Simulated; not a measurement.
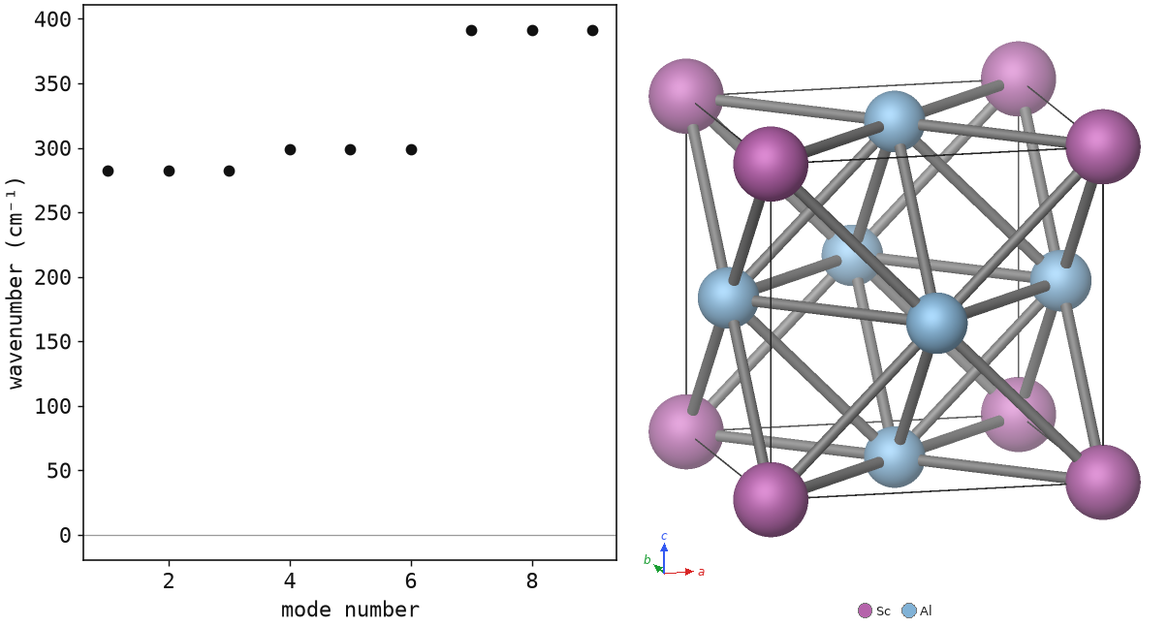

**Figure.** Zone-centre optical phonon frequencies (the three acoustic modes are left out) for ScAl₃, space group Pm-3m (No. 221). The conventional cell is drawn beside the plot.

No frequency is imaginary, so the structure is stable to these displacements (zone-boundary modes weren't tested here). The highest mode lies at 391.4 cm⁻¹. The optical modes lie at 282.2 (×3), 299.0 (×3), 391.4 (×3) cm⁻¹.

Computed with an electronic-structure code: harmonic phonon frequencies at the zone centre with atoms at rest in the given cell, without the long-range term of polar modes, the three translations left out, imaginary frequencies are negative; plane waves with PAW datasets, Γ-centred k mesh. Level: PBEsol, no spin polarisation.

| setting | value |
| --- | --- |
| wave cutoff | 420 eV |
| k mesh | 10×10×10 |
| occupations | Fermi–Dirac |
| smearing width | 0.15 eV |
| pressure | 11 GPa |
| phonon method | linear response |

Starting cell:
```
CELL_PARAMETERS angstrom
3.94142 0.00000 0.00000
0.00000 3.94142 0.00000
0.00000 0.00000 3.94142
ATOMIC_POSITIONS crystal
Sc 0.00000 0.00000 0.00000
Al 0.50000 0.00000 0.50000
Al 0.00000 0.50000 0.50000
Al 0.50000 0.50000 0.00000
```

Note: metal sensitive to the k mesh.

Timing: the PBEsol phonon run behind this needed 68 s of wall time on one thread of Intel Xeon Platinum 8259CL (Skylake/Cascade Lake), with a peak memory of 0.99 GiB. Launch command: `dft run input.yaml --threads 1 --pin off --max-ram 3072MiB --backend cpu --events-out ev --progress --plain --runs-dir out`. The host was shared with other jobs. The program was a development build.
